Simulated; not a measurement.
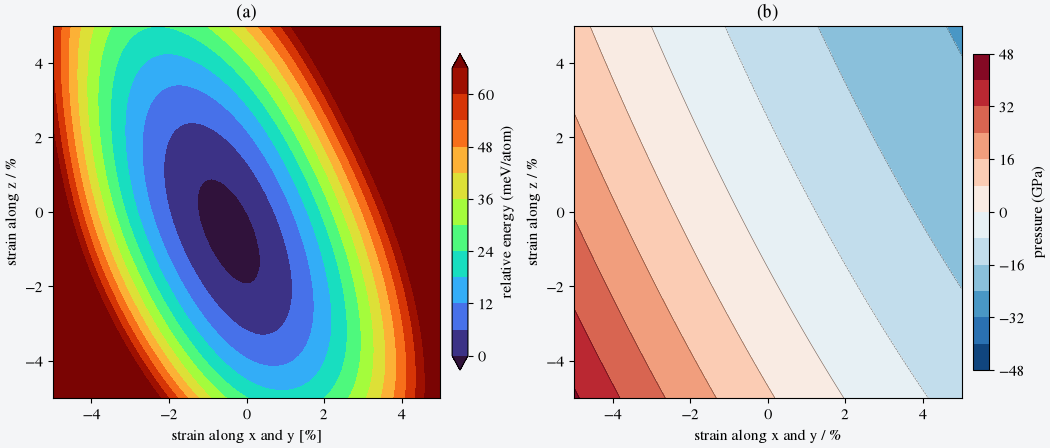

AlRu (Pm-3m, No. 221; 2 atoms in the cell). The cell is strained homogeneously, by one strain along x and y and another along z, with fractional coordinates fixed (x, y and z along the cube axes). First axis: strain along x and y. Second axis: strain along z. The scan uses a 5 × 5 grid. Points are written as (first, second). Energies: meV/atom, counted from the lowest grid point. The reference cell is the one listed in the database, not relaxed at this level. The calculation used DFT PBEsol, scalar-relativistic, plane waves, PAW. Settings: cutoff 420 eV, k-mesh 16×16×16, gaussian smearing 0.15 eV, no spin polarisation.

Panel (a) is the energy and panel (b) the computed pressure on the same grid.

Drawn: filled contours, one colour for all values above the top of the scale. Between grid points the surface is interpolated.

How does the pressure vary over the map, and what is it at the lowest grid point?

It runs from −25 GPa at (5.0 %, 5.0 %) to 41 GPa at (−5.0 %, −5.0 %). At the lowest grid point, (0.0 %, 0.0 %), it is −3 GPa.
